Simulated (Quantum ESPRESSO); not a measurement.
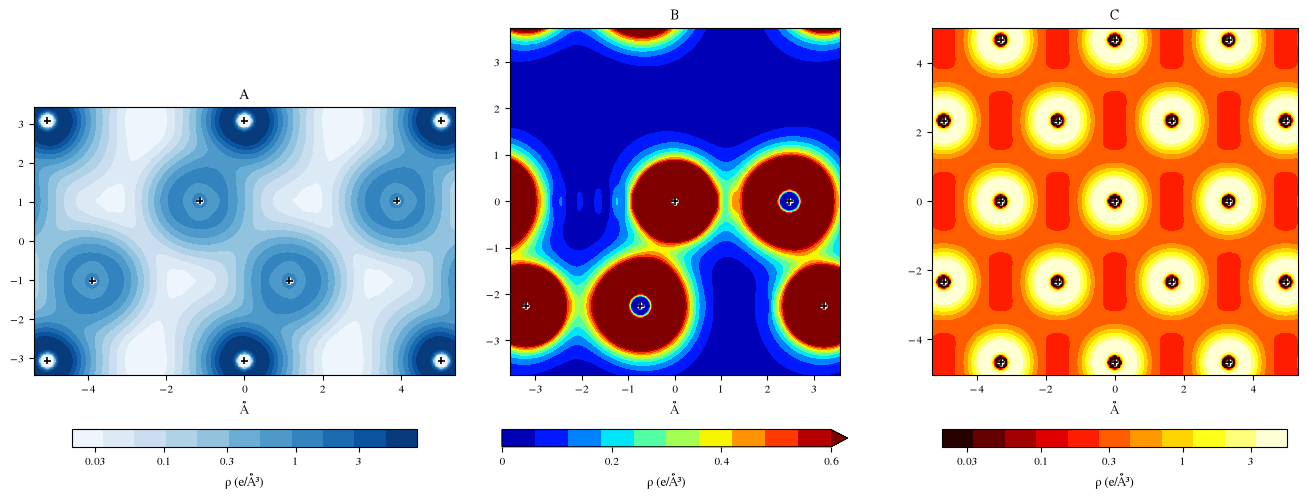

The valence charge density (pseudo) of 3 systems, each on a plane through atoms (crosses mark nuclei in the plane).

These are results of Kohn-Sham DFT of a periodic cell, PBEsol, GBRV 1.5 PBEsol (Quantum ESPRESSO), not measurements.

System 1: PtS2, the (110) plane of the conventional cell. Space group P-3m1; not relaxed (largest force 0.9 eV/Å); computed pressure about 6 GPa in this cell.

```
Pt S
1.0
     3.54320    0.00000    0.00000
    -1.77160    3.06850    0.00000
     0.00000    0.00000    5.03880
Pt S
1 2
Direct
  0.00000 0.00000 0.00000
  0.66667 0.33333 0.77300
  0.33333 0.66667 0.22700
```

System 2: CuCl, the (110) plane of the conventional cell. Space group P6₃mc; computed pressure about −6 GPa in this cell.

```
CELL_PARAMETERS angstrom
3.91000 0.00000 0.00000
-1.95500 3.38616 0.00000
0.00000 0.00000 6.42000
ATOMIC_POSITIONS crystal
Cu 0.66667 0.33333 0.50000
Cu 0.33333 0.66667 0.00000
Cl 0.66667 0.33333 0.88500
Cl 0.33333 0.66667 0.38500
```

System 3: Ta, the (101) plane of the conventional cell. Space group Im-3m; computed pressure about −4 GPa in this cell.

### Which map belongs to which system?

Panel A is system 1, PtS2: the plane holds Pt and S. Pt–S (2.34 Å): the density is about 0.73 e/Å³ at the midpoint. Panel B is system 2, CuCl: the plane holds Cu and Cl. Cu–Cl (2.38 Å): ρ at the midpoint is about 0.43 e/Å³. Panel C is system 3, Ta: the plane holds Ta. Ta–Ta (2.86 Å): the density is about 0.31 e/Å³ at the midpoint.

Timing: 3 timed runs behind this (PBEsol single point) needed 8.7 to 75 s of wall time each, on 2 MPI ranks of Arm Neoverse V1 or Arm Neoverse V2. The hosts were shared with other jobs, which can slow a run. The version of Quantum ESPRESSO was 7.5.
